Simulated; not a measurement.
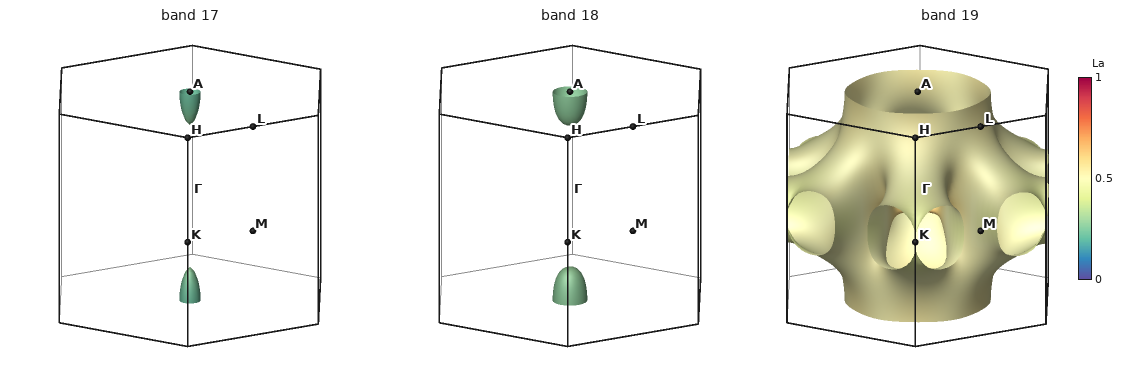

Fermi surface of LaGa2 (space group P6/mmm, No. 191), coloured by the weight of the states on La (Voronoi cells).

Level of theory: DFT PBE, scalar-relativistic, plane waves, PAW; levels and slopes on a dense k mesh at the converged density. No spin polarisation. The levels come from a k mesh of 30×30×24 points. The geometry was not relaxed.

Question: How much La character do the sheets have, and what else?

Answer: Band 17: Ga (76 %) and La (24 %). Band 18: Ga (71 %) and La (29 %). Band 19: La (51 %) and Ga (49 %).

Spin-orbit coupling is left out; with La it can split, shift or remove sheets.

Timing: the run behind this took 88 s (wall time) on one thread of Intel Xeon Platinum 8259CL (Skylake/Cascade Lake). Shared host; development build.
